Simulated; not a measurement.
## Wannier-function calculation of KI

- system: KI (Fm-3m, 2 atoms in the cell)
- method: DFT, PBE, plane waves, PAW, no spin polarisation

The structure derives from an entry of the Crystallography Open Database. The geometry comes from this level: r2SCAN. It belongs to a series of runs on one base structure; here: plain search.

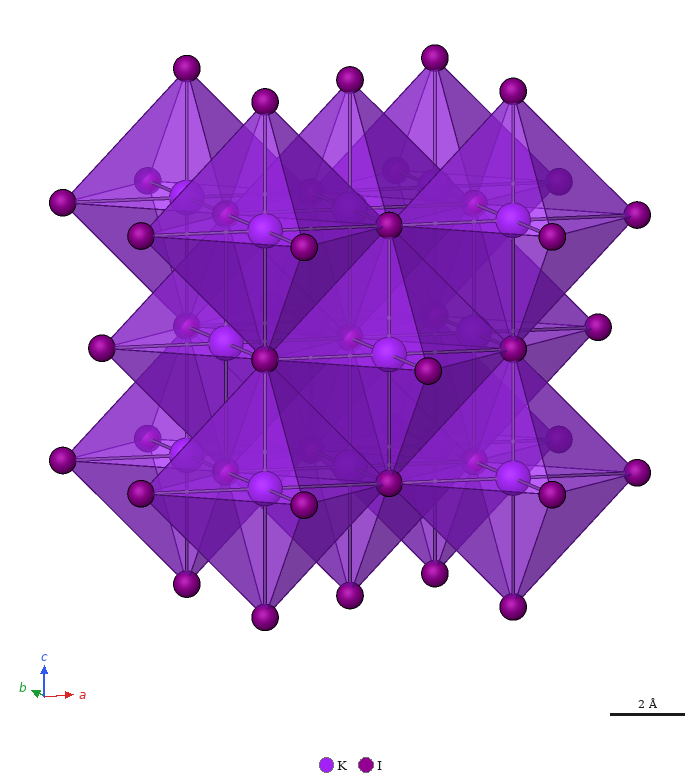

Figure 1. The input geometry (polyhedral view of the cell 4 times as large as that of the calculation, set on its symmetry axes, seen slightly off an axis; polyhedra are completed across the faces of the cell).

Results in brief

```tsv
quantity	value
outcome	converged
space group (tolerance 0.01 Å)	Fm-3m (225)
electrons treated	26
free energy	−9053.6928 eV
total spread of the Wannier functions	10.568 Å²
Fermi energy	2.189 eV
gap on the k-point mesh	3.94 eV
hardware	4 threads of Arm Neoverse V1, 24 GiB of memory available, shared host
wall time	4 s (CPU time 14 s)
peak memory	0.38 GiB
```

Remarks

Settings noted for this run: plain search.

Input
```yaml
crystal:
  lattice:
    - [0.0, 3.5445661619, 3.5445661619]
    - [3.5445661619, 0.0, 3.5445661619]
    - [3.5445661619, 3.5445661619, 0.0]
  atoms:
    - { symbol: K, position: [0.0, 0.0, 0.0] }
    - { symbol: I, position: [0.5, 0.5, 0.5] }
kpoints:
  mp_grid: { grid: [6, 6, 6] }
  band_path:
    path:
      - [[0.0, 0.0, 0.0], [0.5, -4.312549237508e-35, 0.5], [0.625, 0.25, 0.625]]
      - [[0.375, 0.375, 0.75], [0.0, 0.0, 0.0], [0.5, 0.5, 0.5], [0.5, 0.25, 0.75], [0.5, -4.312549237508e-35, 0.5]]
    npoints: 10
hamiltonian:
  xc: pbe
scf:
  occupations: { method: fixed }
  n_extra_bands: 6
output:
  forces: false
  stress: false
  eigenvalues: true
  wannier:
    kmesh: [4, 4, 4]
    projections: [{ species: K, l: s, shell: 4 }, { species: I, l: p, shell: 5 }]
    minimise: true
    write_hr: true
    conv_tol: 1.0e-08
    max_iter: 1000
    disentanglement: { window: [-7.81, 18.13], frozen_window: [-4.81, 6.93] }
    stability_check: false
  write_density: true
  write_potential: true
  elf: true
  volumetric_format: npy
```

File wannier.win
```
! dft wannier90 interface
! projections by site (counted from 0) and shell: 0 4S, 1 5P
! states of the run's bands (counted from 1): 1-29
num_bands = 29
num_wann  = 4
num_iter  = 2000
conv_tol = 1e-8
conv_window = 5
dis_win_min = -7.81
dis_win_max = 18.13
dis_froz_min = -4.81
dis_froz_max = 6.93
dis_num_iter = 10000
guiding_centres = true
write_hr = true

begin unit_cell_cart
Ang
                      0.0             3.5445661619             3.5445661619
             3.5445661619                      0.0             3.5445661619
             3.5445661619             3.5445661619                      0.0
end unit_cell_cart

begin atoms_frac
K                        0.0                      0.0                      0.0
I                        0.5                      0.5                      0.5
end atoms_frac

mp_grid = 4 4 4
```

Command:
```bash
dft run input.yaml --threads 4 --pin off --max-ram 3686MiB --backend cpu --events-out ev --progress --plain --runs-dir out
```

The program's output
```
scf.n_extra_bands = 6 over 13 filled bands (N_el = 26.0): the run solves 19 bands
Engine: dft, aarch64-unknown-linux-gnu
Pseudopotentials: kind: paw
Pseudopotential: K, paw, valence charge 9, recommended cutoff 420 eV (normal), K.paw
Pseudopotential: I, paw, valence charge 17, recommended cutoff 420 eV (normal), I.paw
Functional definition: PBE
  parameter kappa = 0.804
  parameter beta = 0.06672455060314922
  exchange = pbe_x(kappa = kappa, mu = beta*pi^2/3)
  correlation = pbe_c(beta = beta)
Crystal: 2 atoms, lattice volume = 89.067 Å³
Basis set: ecut = 420 eV, 1807 PW (Γ)
Bands: 19, of which v1, the nominal top of the filled ones, is band 13 counted from 1 (12 counted from 0)
Symmetry: 48 space group operations
Space group: Fm-3m (ITA 225), of the structure as read, at distance tolerance 4.5e-5 Å
k-points: 16 of 216
Non-local potential: K, projectors of the file, l = 0: 3, l = 1: 2, l = 2: 2
Non-local potential: I, projectors of the file, l = 0: 2, l = 1: 2, l = 2: 2, l = 3: 2
PAW form: soft (Blöchl's): semilocal exchange-correlation on the pseudo side does not see the compensation charge
PAW one-centre angular grid: K, 110 points (default); XC on 64 Gauss nodes
PAW one-centre angular grid: I, 590 points (default); XC on 64 Gauss nodes
Initial density: superposition of atomic densities (neutral atoms: chi_scale 0, normalization atom), corrected by the library's trained network
Initial wavefunctions: pseudopotential atomic-orbital guess
Functional: x = pbe(κ = 0.804, μ = 0.2195149727645171), c = pbe(β = 0.06672455060314922)
SCF iter   1: F=—  HF=-9053.693381 eV  |F-HF|=—  |Δ(HF+E_count)|=         —  Δρ=2.22e-4  dr2=3.45e-5  ethr=1.77e-3  ⟨swp⟩=5.3  Hψ=1355  notcnv=0  defer=60
preconditioner: auto → none  [insulator: Δε(μ)=3.936 eV  Ē_g=14.312 eV  n_scr=14 (ndim 8)  ℏωp=14.7 eV  f_vac=0.141  ε∞_Penn≈2.1]
SCF iter   2: F=—  HF=-9053.692867 eV  |F-HF|=—  |Δ(HF+E_count)|=   5.14e-4  Δρ=2.89e-4  dr2=1.49e-4  ethr=1.33e-7  ⟨swp⟩=3.6  Hψ=900  notcnv=0  defer=62
SCF iter   3: F=—  HF=-9053.692824 eV  |F-HF|=—  |Δ(HF+E_count)|=   4.32e-5  Δρ=1.52e-4  dr2=3.74e-5  ethr=1.33e-7  ⟨swp⟩=2.0  Hψ=485  notcnv=0  defer=62
SCF iter   4: F=—  HF=-9053.692822 eV  |F-HF|=—  |Δ(HF+E_count)|=   1.55e-6  Δρ=1.70e-5  dr2=2.79e-7  ethr=1.33e-7  ⟨swp⟩=2.0  Hψ=507  notcnv=0  defer=64
iter 5 did not close the SCF: its close was put off for the readings that it lacked (scf_convergence_deferred on its scf_iter line)
SCF iter   5: F=-9053.692823 eV  HF=-9053.692823 eV  |F-HF|=8.50e-8  |Δ(HF+E_count)|=   1.09e-6  Δρ=6.86e-6  dr2=7.84e-8  ethr=1.07e-9  ⟨swp⟩=2.3  Hψ=490  notcnv=0  defer=64
SCF iter   6: F=-9053.692823 eV  HF=-9053.692823 eV  |F-HF|=2.82e-8  |Δ(HF+E_count)|=   2.67e-8  Δρ=3.54e-6  dr2=2.47e-8  ethr=3.02e-10  ⟨swp⟩=7.9  Hψ=1728  notcnv=0
SCF 1 converged in 6 iterations: F = -9053.692823 eV  dr2 = 2.47e-8
  greatest PAW one-centre occupation: 0.999 electrons in one spin orbital (limit 2), on the I atom at site 1 (counted from 0), in its partial waves of l = 2
NSCF: frozen V_eff on 62 k-points
NSCF: frozen V_eff on 11 k-points
the Wannier pass solved 11 of the 64 points of its mesh, and has the states at the others by symmetry: states obtained by the crystal's operations at points that were solved too leave a residual of 3.49e-13 eV (read by the count's bands and the next), within 6.67e-6 eV
NSCF: frozen V_eff on 11 k-points
the Wannier pass solved 11 of the 64 points of its mesh, and has the states at the others by symmetry: states obtained by the crystal's operations at points that were solved too leave a residual of 2.58e-13 eV (read by the count's bands and the next), within 6.67e-6 eV
NSCF: frozen V_eff on 11 k-points
the Wannier pass solved 11 of the 64 points of its mesh, and has the states at the others by symmetry: states obtained by the crystal's operations at points that were solved too leave a residual of 3.00e-13 eV (read by the count's bands and the next), within 6.67e-6 eV
NSCF: frozen V_eff on 11 k-points
the Wannier pass solved 11 of the 64 points of its mesh, and has the states at the others by symmetry: states obtained by the crystal's operations at points that were solved too leave a residual of 3.98e-13 eV (read by the count's bands and the next), within 6.67e-6 eV
SCF converged after 6 iterations
Free energy (F): -9053.692823 eV
Harris-Foulkes:  -9053.692823 eV  (|F-HF|=2.82e-8)
Internal energy: -9053.692823 eV  (E = F + TS)
E sigma→0 (E₀):  -9053.692823 eV
Fermi energy:    2.188501 eV
--- Per-component energies (eV) ---
  E_band       = -523.561130
  E_kinetic    = 442.989348
  E_local      = -2842.203979  (includes V_loc(G=0)·N_el)
  E_nonlocal   = -77.405983
  E_hartree    = 1346.951570
  E_xc         = -263.431614
  E_vxc        = -293.729043  (∫ρ·V_xc dr)
  E_paw        = -5599.040548  (= ΣΔE_a)
  E_vpaw       = -447.105579  (= ΣTr[D̂ρ^β])
  E_aug_tail   = 0.000005  (compensation charges beyond the density's cutoff)
  E_ewald      = -2061.551622
  E_smearing   = -0.000000  (= −TS)
  E_closure    = 0.000000  (closes the sum)
  Σ components = -9053.692823   (vs F -9053.692823, Δ=0.00e0)
--- Band table (eV; the first three rows and the last of 16) ---
  k-point 0: bands = ["-40.5404", "-40.5404", "-40.5376", "-40.5376", "-40.5376", "-26.3234", "-9.8103", "-9.8103", "-9.8103", "-8.2985", "2.1885", "2.1885", "2.1885", "6.1322", "8.6992", "8.6992", "8.6992", "9.4115", "9.4115"]
  k-point 1: bands = ["-40.5404", "-40.5404", "-40.5376", "-40.5376", "-40.5376", "-26.3230", "-9.8485", "-9.8109", "-9.8109", "-8.2296", "1.7788", "2.1004", "2.1004", "6.7498", "8.6153", "8.9869", "8.9869", "9.7224", "9.7224"]
  k-point 2: bands = ["-40.5404", "-40.5404", "-40.5376", "-40.5376", "-40.5376", "-26.3220", "-9.9173", "-9.8120", "-9.8120", "-8.0977", "1.1530", "1.9370", "1.9370", "7.5257", "9.1880", "9.6837", "9.6837", "10.5410", "10.5410"]
  k-point 15: bands = ["-40.5404", "-40.5404", "-40.5376", "-40.5376", "-40.5376", "-26.3209", "-9.8504", "-9.8471", "-9.8342", "-8.1184", "1.3333", "1.6369", "1.6559", "7.8678", "8.5614", "9.5830", "10.4713", "10.7194", "11.7584"]
Wannier search: line search 1 of at most 1000: gauge-dependent spread (as the search counts it) 0.1848197 Å², largest recent change 1.2e-1 Å² against conv_tol 1.0e-8 Å², 0 stops escaped
```

File rho_z.tsv
```
# z_ang	rho[e/angstrom^3]
# format = dft-planar-average/11
# lattice	0.000000000	3.544566162	3.544566162
# lattice	3.544566162	0.000000000	3.544566162
# lattice	3.544566162	3.544566162	0.000000000
# sites	2
# site	19	0.000000000	0.000000000	0.000000000
# site	53	3.544566162	3.544566162	3.544566162
0.000000	3.332184e-1
0.139244	3.261011e-1
0.278487	3.045874e-1
0.417731	2.693773e-1
0.556975	2.250521e-1
0.696219	1.800527e-1
0.835462	1.427422e-1
0.974706	1.186630e-1
1.113950	1.091281e-1
1.253193	1.126041e-1
1.392437	1.267671e-1
1.531681	1.487315e-1
1.670925	1.832826e-1
1.810168	2.485381e-1
1.949412	3.572206e-1
2.088656	4.958429e-1
2.227899	6.307545e-1
2.367143	7.273104e-1
2.506387	7.621540e-1
2.645630	7.273104e-1
2.784874	6.307545e-1
2.924118	4.958429e-1
3.063362	3.572206e-1
3.202605	2.485381e-1
3.341849	1.832826e-1
3.481093	1.487315e-1
3.620336	1.267671e-1
3.759580	1.126041e-1
3.898824	1.091281e-1
4.038068	1.186630e-1
4.177311	1.427422e-1
4.316555	1.800527e-1
4.455799	2.250521e-1
4.595042	2.693773e-1
4.734286	3.045874e-1
4.873530	3.261011e-1
```

File wannier.spreads.toml
```
omega_i_ang2 = 10.416464855158011
omega_d_ang2 = 0.0000000000000000000000000041327273223546444
omega_od_ang2 = 0.15142308764493673
omega_total_ang2 = 10.567887942802948
least_projectability = 0.5586738278507368
b_vectors_match_mmn = true
n_iter = 11
converged = true
dis_converged = true
dis_n_iter = 80
dis_n_moved = 0

[[wannier]]
r = [3.544566161900015, 3.544566161900015, 3.5445661619000153]
spread = 2.162998322667441

[[wannier]]
r = [3.544566161900014, 3.544566161900013, 3.5445661619000135]
spread = 2.1629983226706173

[[wannier]]
r = [3.5445661619000037, 3.544566161900004, 3.5445661619000073]
spread = 2.162998322674227

[[wannier]]
r = [-0.0000000000000002682603422971375, -0.000000000000027262281200722147, 0.00000000000005846813773341248]
spread = 4.078892974789966
```

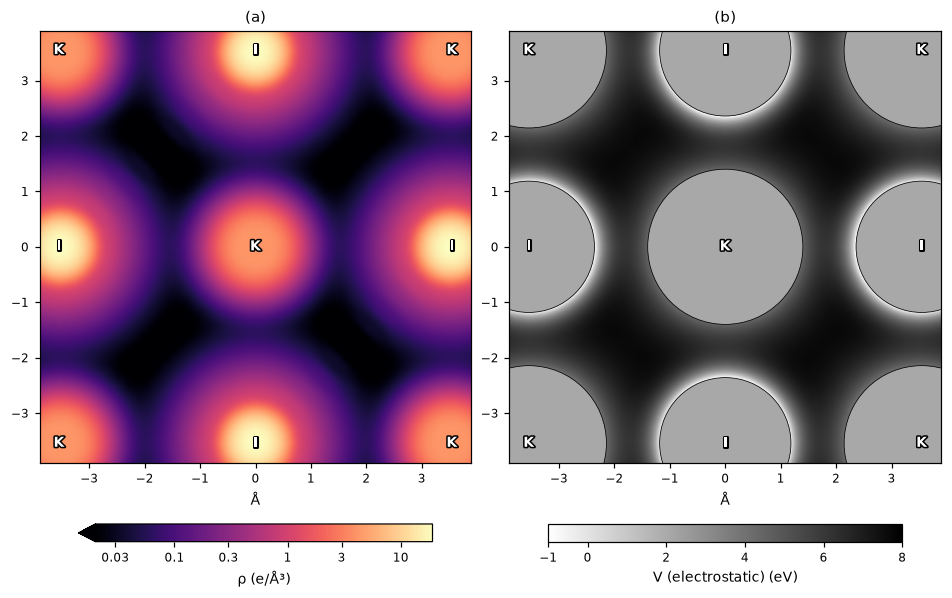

Figure 2. (a) valence charge density (pseudo); (b) electrostatic potential (local pseudopotential plus Hartree) felt by an electron on the (010) plane of the conventional cell. Grey discs, where drawn, cover atomic cores. Atoms in the plane: K and I. K–I (3.54 Å): ρ is about 0.08 e/Å³ halfway, with its minimum of 0.06 e/Å³ about 1.6 Å from K. Away from the nuclei the density in this plane falls to 0.01 e/Å³ at its lowest. Outside the cores the potential energy rises away from the atoms and is highest about 2.1 Å from the nearest atoms; outside the discs it spans about 8 eV, and its zero is arbitrary. The fields are those of the smooth PAW valence density.

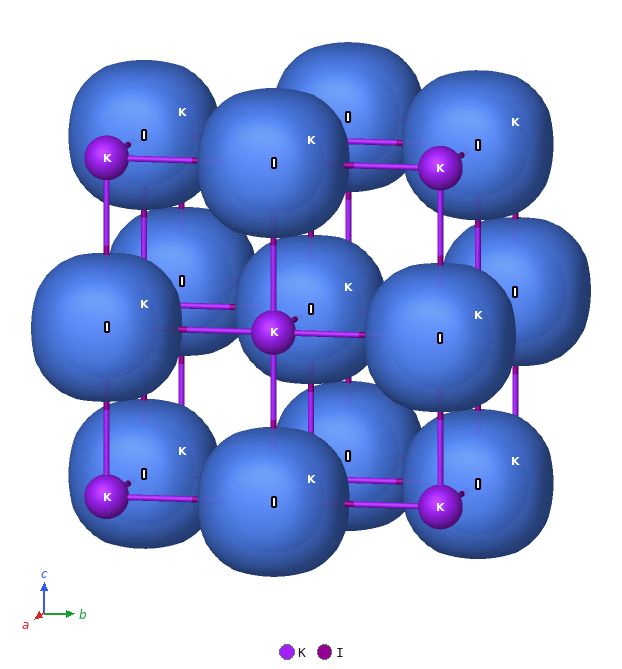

Figure 3. Isosurface of the ELF at 0.7 (blue), seen slightly off an axis. Core shells and regions of very low density are left out. Sticks mark near contacts. The outline is the cell set on symmetry axes.

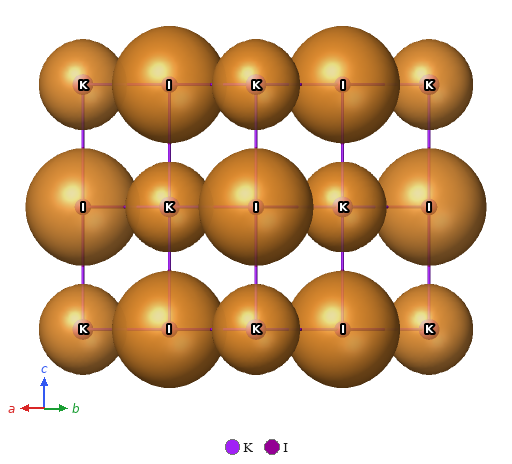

Figure 4. Isosurface of the valence pseudo-density at 0.1 e/Å³ (orange), seen along [110]. Sticks mark near contacts. The outline is the cell set on symmetry axes. At this value the density breaks into separate islands; it holds about 90 % of the electrons treated as valence (semicore included). It is pinched off along the K–I (3.54 Å) contacts. On the grid the lowest density along these lines, outside the cores, is 0.06 e/Å³ (K–I, 3.54 Å).
